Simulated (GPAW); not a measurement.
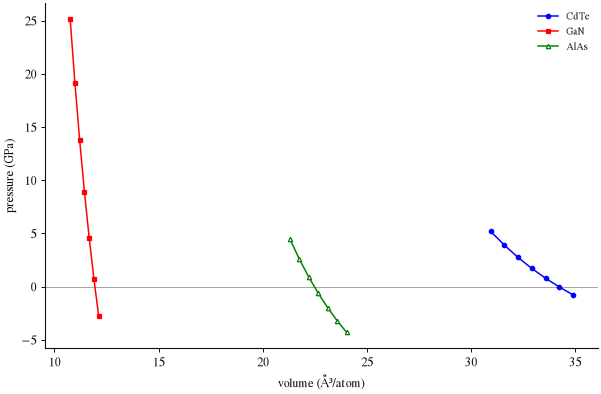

The picture above shows the pressure against volume, with one curve for each compound, for AlAs, CdTe and GaN (all in space group F-43m (No. 216)).

Calculation (GPAW 26.7.0): PAW DFT in plane waves, on a grid or in atomic orbitals, no spin polarisation; energies at scaled volumes of the given cell, shape and fractions fixed, counted from the fit's minimum, third-order Birch-Murnaghan fit. Level: BLYP with D3(BJ).

```tsv
setting	value
occupations	Fermi–Dirac
smearing width	0.05 eV
potentials	PAW data sets made by gpaw setup for the functional
```

Settings that differ: CdTe: wave cutoff 600 eV, k mesh 6×6×6; GaN: wave cutoff 800 eV, k mesh 10×10×10; AlAs: wave cutoff 600 eV, k mesh 8×8×8.

Give the values behind the plot as a table.

CdTe:
```json
{"volume (Å³/atom)": "30.95", "pressure (GPa)": "5.19"}
{"volume (Å³/atom)": "31.61", "pressure (GPa)": "3.90"}
{"volume (Å³/atom)": "32.26", "pressure (GPa)": "2.74"}
{"volume (Å³/atom)": "32.92", "pressure (GPa)": "1.71"}
{"volume (Å³/atom)": "33.58", "pressure (GPa)": "0.79"}
{"volume (Å³/atom)": "34.24", "pressure (GPa)": "-0.03"}
{"volume (Å³/atom)": "34.90", "pressure (GPa)": "-0.77"}
```

GaN:
```json
{"volume (Å³/atom)": "10.76", "pressure (GPa)": "25.20"}
{"volume (Å³/atom)": "10.99", "pressure (GPa)": "19.16"}
{"volume (Å³/atom)": "11.21", "pressure (GPa)": "13.74"}
{"volume (Å³/atom)": "11.44", "pressure (GPa)": "8.90"}
{"volume (Å³/atom)": "11.67", "pressure (GPa)": "4.56"}
{"volume (Å³/atom)": "11.90", "pressure (GPa)": "0.68"}
{"volume (Å³/atom)": "12.13", "pressure (GPa)": "-2.80"}
```

AlAs:
```json
{"volume (Å³/atom)": "21.31", "pressure (GPa)": "4.45"}
{"volume (Å³/atom)": "21.77", "pressure (GPa)": "2.56"}
{"volume (Å³/atom)": "22.22", "pressure (GPa)": "0.87"}
{"volume (Å³/atom)": "22.67", "pressure (GPa)": "-0.64"}
{"volume (Å³/atom)": "23.13", "pressure (GPa)": "-2.00"}
{"volume (Å³/atom)": "23.58", "pressure (GPa)": "-3.22"}
{"volume (Å³/atom)": "24.04", "pressure (GPa)": "-4.31"}
```

Time and hardware: 3 timed runs behind this (BLYP+D3(BJ) equation of state; inputs of 2 atoms) needed 65 to 95 s of wall time each, on one thread of Arm Neoverse V1. The hosts were shared with other jobs, which can slow a run.
